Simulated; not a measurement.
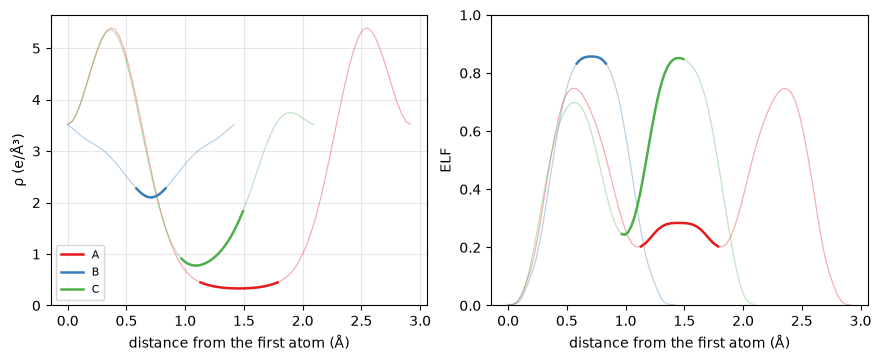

*WN$_{2}$. Valence electron density and ELF along straight lines between neighbouring atoms. Thin, pale parts lie inside the atomic spheres.*

Space group P-6m2; a structure from a database of computed crystals, not necessarily the ambient phase.

All numbers below come from DFT PBE, plane waves, PAW.

In a PAW calculation such maps are meaningful between the atoms, not at the nuclei.

> Which curve belongs to which contact (N–N, W–N and W–W)? The first atom named is at distance zero.

Curve A: W–W (2.92 Å): ρ at the midpoint is about 0.33 e/Å³; the ELF is about 0.30 at the midpoint: no shared electron pair shows on this line. Curve B: N–N (1.42 Å): the density is about 2.1 e/Å³ at the midpoint; the ELF peaks at about 0.85 between the atoms, as expected for a covalent bond. Curve C: W–N (2.09 Å): ρ is about 0.79 e/Å³ halfway; the ELF peaks at about 0.85 in the valence shell of N, 0.7 Å from its nucleus, and is about 0.25 at the midpoint.

Run time: the run behind this (3 atoms in its input) took 3.2 s of wall time on one thread of Arm Neoverse V1. The host was shared, so the time is rough. The program was a development build.
